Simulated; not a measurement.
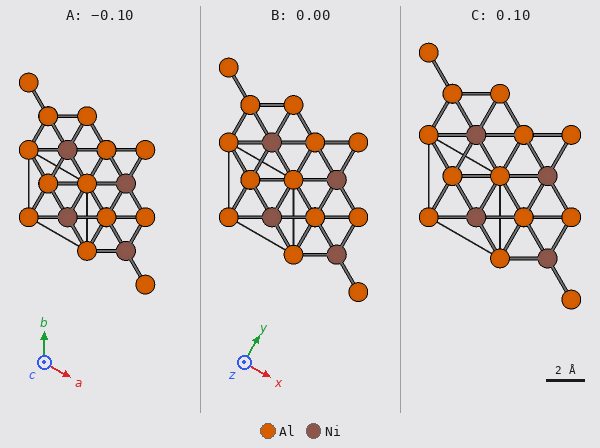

Energy scan for a crystal of Al3Ni2 (P-3m1), in which the cell is strained equally along x and y, with the atoms kept at their fractional coordinates. x, y and z are the Cartesian axes of the input. A ball-and-stick model of the cell of the calculation, repeated 2 × 2 × 2 with one cell outlined, seen along the c axis.

Computed with an electronic-structure code, DFT PBE, scalar-relativistic, plane waves, PAW. Settings: plane-wave cutoff 420 eV; k-point mesh 15 × 15 × 10; occupations gaussian; smearing width 0.15 eV; no spin polarisation. Energies (free energies at the smearing named) are counted from the relaxed crystal.

### Rank the frames from lowest to highest energy.

Lowest first: B (the strain 0.00, 0 meV/atom), C (the strain 0.10, 215 meV/atom), A (the strain −0.10, 375 meV/atom). Over the whole scan: the lowest computed point lies at the strain 0.00 (0 meV/atom). The end points stand at 375 meV/atom (−0.10) and 215 meV/atom (0.10). The distortion keeps the space group P-3m1. At the strain −0.10 the cell of the drawing goes a 4.043 → 3.638 Å, b 4.043 → 3.638 Å.

Run times: 10 of the runs behind this (PBE single point; inputs of 5 atoms) took 20 to 32 s of wall time each (median 24 s), on one thread (processor not recorded). The program was a development build.
